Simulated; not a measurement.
System TePtSe (space group P3m1, No. 156); source of the atomic positions: the geometry relaxed with the program, DFT PBEsol, scalar-relativistic, plane waves, PAW.

```
Te Pt Se
1.0
     3.91243    0.00000    0.00000
    -1.95621    3.38826    0.00000
     0.00000    0.00000    4.94723
Te Pt Se
1 1 1
Direct
  0.00000 0.00000 0.26904
  0.33333 0.66667 0.99048
  0.66667 0.33333 0.74047
```

Describe the stacking along c, naming the columns A, B, C as they first turn up.

Te(A) – Se(B) – Pt(C) (three layers in 4.95 Å).

Se and Te layers alone: AB, the hexagonal type.

Pt: one octahedral site in each hexagonal cell. One of the two gaps between Se and Te layers is empty, 2.33 Å wide.

Polytype symbol 1T, the symbol of a layered MX2 polytype (number of slabs in the repeat and lattice).

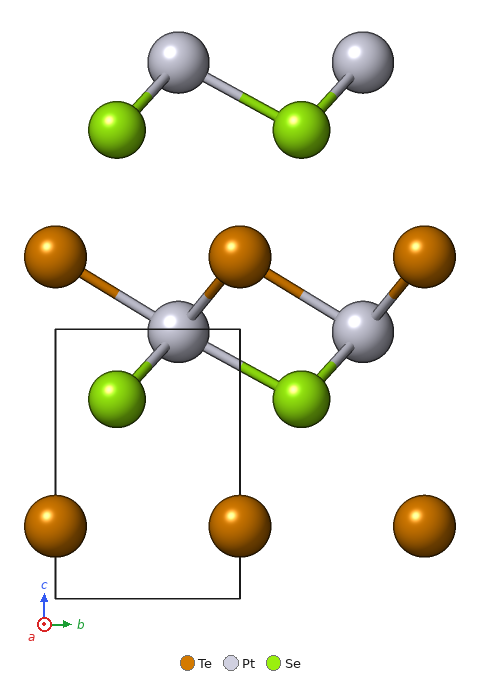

The picture looks along a close-packed row of the hexagonal mesh; c points upwards. Every atom sits on one of the three columns of the mesh; call them A, B, C in the order in which they first turn up. The sequence starts with the first layer at or above the cell's origin.

A run of the PBEsol cell relaxation behind this (3 atoms in its input) needed 3.4 min (wall time) on one thread (processor not recorded). The program was a development build.
